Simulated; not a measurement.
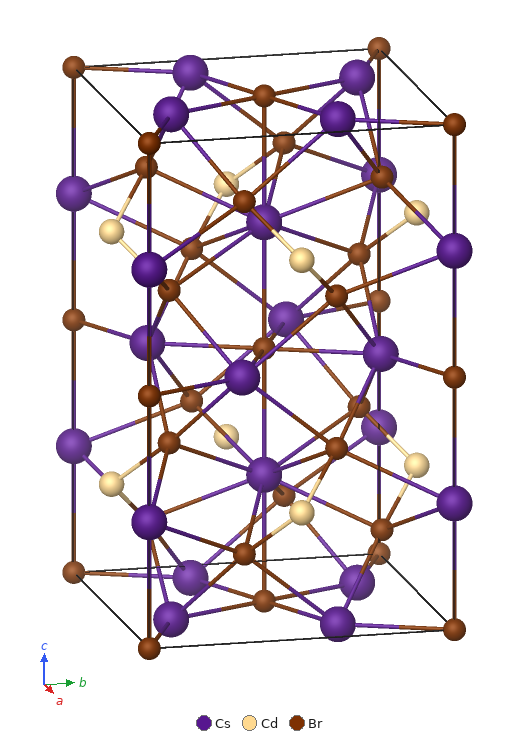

Drawn in the ball-and-stick manner and seen slightly off an axis. The frame is the conventional unit cell; atoms at its boundary are shown with their periodic copies.

Cs3CdBr5, space group I4/mcm (No. 140), a = 9.633 Å, b = 9.633 Å, c = 15.981 Å, α = 90.00°, β = 90.00°, γ = 90.00°. It goes back to a structure listed in the Materials Project. Earlier steps of the study may have refined or changed the cell and positions. It was the input of a calculation with the program.

This one geometry was computed with an electronic-structure code (DFT, plane waves, PAW) at five levels of theory: r2SCAN, HSE06, PBE0, PBE with spin-orbit coupling and PBE. It was relaxed beforehand with r2SCAN.

How does the band gap change with the level of theory?

Answer. PBE with spin-orbit coupling: a gap of 3.00 eV, direct; PBE: a gap of 3.13 eV, indirect; r2SCAN: a gap of 3.68 eV, indirect, though the smallest direct gap is only 6 meV larger; HSE06: a gap of 4.31 eV, indirect; PBE0: a gap of 5.03 eV, indirect.

Collect the results in a table.

Answer.
| level | cutoff (eV) | k-mesh of the run's cell | gap (eV) | pressure (GPa) |
| --- | --- | --- | --- | --- |
| r2SCAN | 500 | 4×4×4 | 3.68 | 0.0 |
| HSE06 | 420 | 2×2×2 | 4.31 | 0.3 |
| PBE0 | 420 | 2×2×2 | 5.03 | 0.3 |
| PBE with spin-orbit coupling | 420 | 4×4×4 | 3.00 | 0.7 |
| PBE | 420 | 4×4×4 | 3.13 | 0.7 |

Gaps are taken on the k-mesh, the band path or extra points of each run.

Cost: 5 timed runs behind this (inputs of 18 atoms) took 25 s to 2.3 min of wall time each (median 30 s), on one NVIDIA H100 GPU, with 4 threads of AMD EPYC 7R13 (Zen 3). Among them: PBE band structure, 25 s; r2SCAN single point, 26 s; PBE0 single point, 1.9 min; HSE06 single point, 2.3 min. The times give a sense of scale, and aren't a controlled comparison. The hosts were shared, so the times are rough. The program was a development build.
